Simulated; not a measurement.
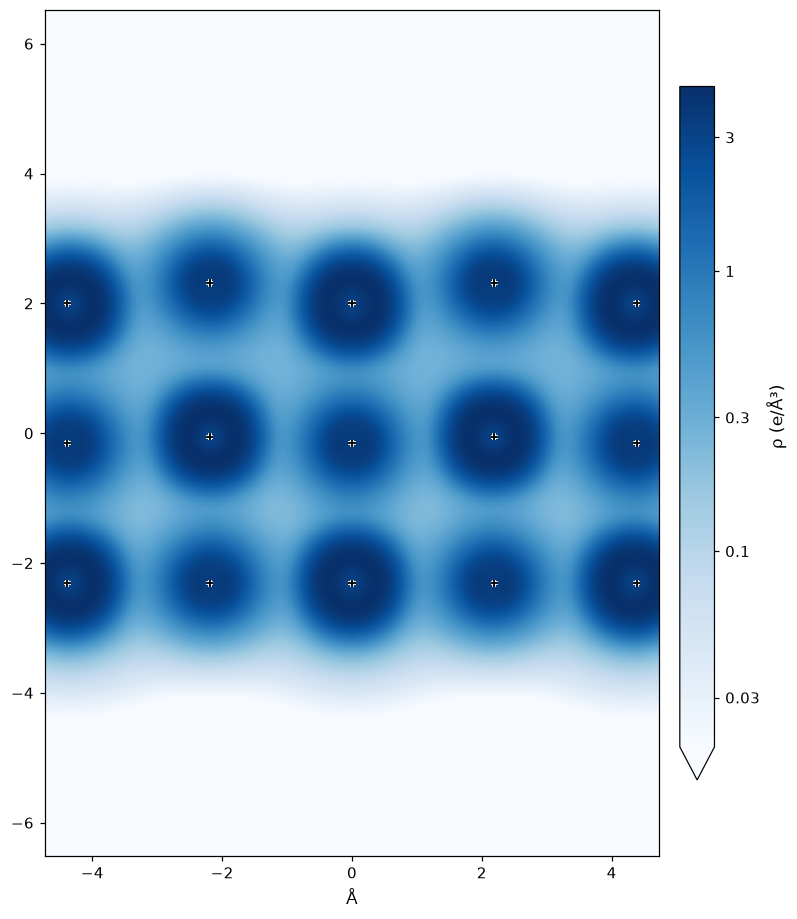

The valence pseudo-density on a plane through atoms (crosses mark nuclei in the plane).

Method: DFT PBE+D3(BJ), scalar-relativistic, plane waves, PAW.

Candidates:
A. TaN (slab), a = 6.20 Å, b = 6.20 Å, c = 20.39 Å, α = 90.00°, β = 90.00°, γ = 90.00°. Relaxed with some atoms or directions held in place (force components of up to 0.9 eV/Å remain).
B. Te2W, a = 3.51 Å, b = 3.51 Å, c = 17.35 Å, α = 90.00°, β = 90.00°, γ = 120.00°. Space group P-6m2; a cell that goes back to a database of computed crystals (as listed there, or changed since), not necessarily the ambient phase.
C. InSe, a = 4.04 Å, b = 4.04 Å, c = 24.91 Å, α = 90.00°, β = 90.00°, γ = 120.00°. Space group R3m.

**Which system is this?**

Candidate A: TaN on the (11̄0) plane of the calculation cell, a cut from vacuum to vacuum, which holds Ta and N. Ta–N (2.16 Å): the density is about 0.63 e/Å³ at the midpoint. Ta–Ta (3.00 Å): ρ is about 0.27 e/Å³ halfway.

Wall-clock times, where recorded: PBE+D3(BJ) relaxation (24 atoms), 57 s on 4 threads of Arm Neoverse V1; PBE+D3(BJ) cell relaxation (3 atoms), 69 s on one thread of Intel Xeon Platinum 8375C (Ice Lake). Each time covers all that its run computed. The hosts were shared, so the times are rough. The program was a development build.
